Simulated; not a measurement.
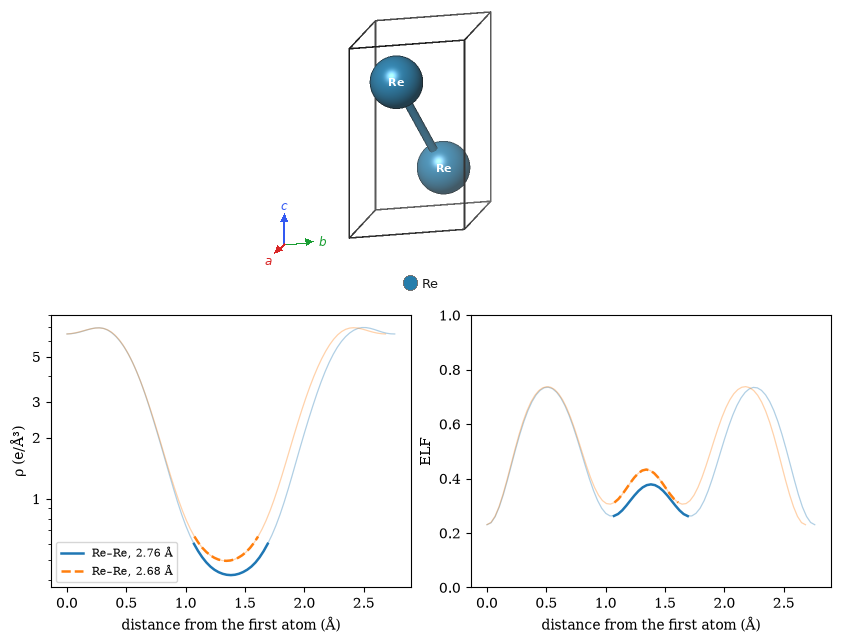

*Re. Valence pseudo-density and ELF along straight lines between neighbouring atoms. Thin, pale parts lie inside the atomic spheres. The structure is drawn too.*

Space group P-3m1 (the symbol depends on the tolerance); computed without spin polarisation.

Computed with DFT PBE, plane waves, PAW.

Core electrons are frozen (PAW), and the valence fields are smoothed inside the atomic spheres.

> What can be read from the curves?

Re–Re (2.76 Å): the density is about 0.42 e/Å³ at the midpoint; the ELF is about 0.40 at the midpoint.
Re–Re (2.68 Å): ρ is about 0.5 e/Å³ halfway; the ELF is about 0.45 at the midpoint.

The run behind this (2 atoms in its input) took 22 s of wall time on one thread of Arm Neoverse V2. The host was shared with other jobs. The program was a development build.
